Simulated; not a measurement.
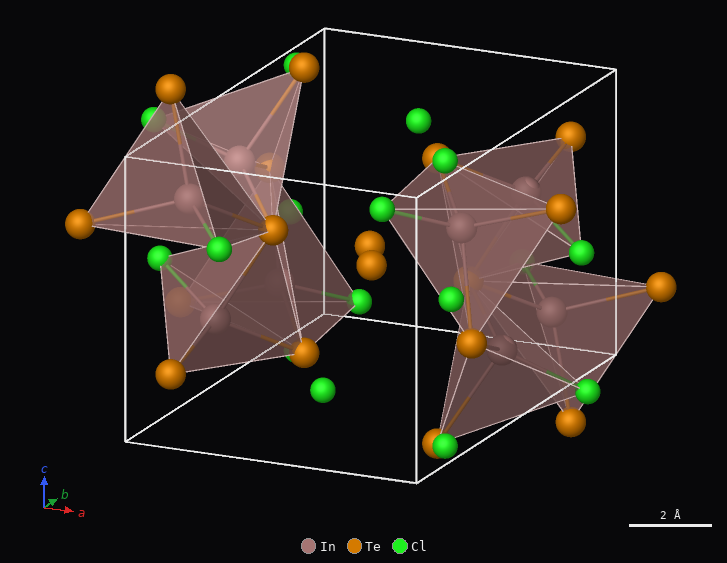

Crystal structure, polyhedral style, seen slightly off an axis. The edges of the conventional unit cell are marked. Some neighbours outside the box are added.

Lattice: a = 7.62 Å, b = 14.29 Å, c = 7.20 Å, α = 90.00°, β = 93.09°, γ = 90.00°.

Bond cut-offs: Cl–In up to 3.04 Å, In–Te up to 3.53 Å (cut-off distances).

The composition is InTeCl.

How many neighbours does Te have, and of what kind?

Three In in a trigonal pyramidal arrangement at about 2.8 to 2.9 Å.

How is In coordinated?

Three Te and one Cl (about 2.8 to 2.9 Å to Te, 2.4 Å to Cl).

Describe the connectivity.

The contacts within bonding distance build InTeCl layers parallel to (100).

Its origin is a structure listed in the Materials Project. Earlier steps of the study may have refined or changed the cell and positions. A calculation with the program used it as input.

The run behind this (24 atoms in its input) needed 6 min (wall time) on one thread of Arm Neoverse V1, with a peak memory of 2.2 GiB. The host was shared with other jobs. The program was a development build.
